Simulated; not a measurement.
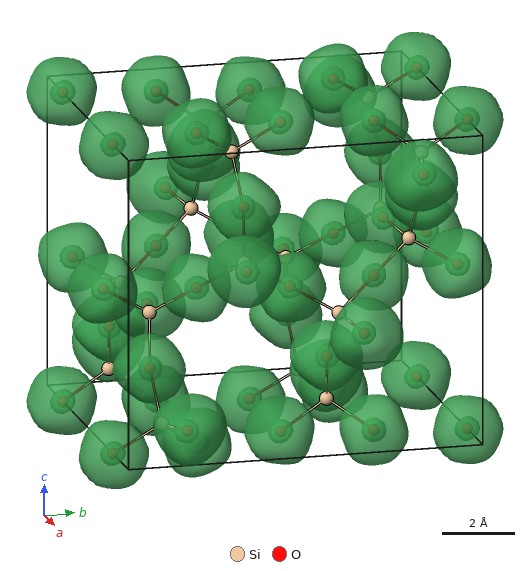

*SiO2. Isosurface of the electron localisation function at 0.65 (green), seen slightly off an axis. Core shells and regions of very low density are left out. Sticks mark near contacts.*

Space group Cmce; a cell that goes back to a database of computed crystals (as listed there, or changed since), not necessarily the ambient phase.

All numbers below come from DFT, r2SCAN, plane-wave PAW, default files, scalar-relativistic.

Core electrons are frozen (PAW), and the valence fields are smoothed inside the atomic spheres.

What do the ELF domains correspond to?

At this value the surface marks out 32 regions on O in which the atom's valence shell and bonds are merged, counted in one cell of 48 atoms. Any copies at cell faces, edges or corners count once. Profiles from the grid: Si–O (1.60 Å): the ELF peaks at about 0.85 between the atoms; a polar covalent bond.

Metal or insulator at this level of theory?

It is gapped, with a Kohn–Sham gap of 6.1 eV on the k-point mesh (the band edges may lie off the mesh, which would make the gap smaller).

Cost: the run behind this (24 atoms in its input) took 58 s (wall time) on one thread of Arm Neoverse V2. Launch command: `dft run input.yaml --threads 1 --pin off --max-ram 2560MiB --backend cpu --events-out ev --progress --plain --runs-dir out`. The host was shared with other jobs. The program was a development build.
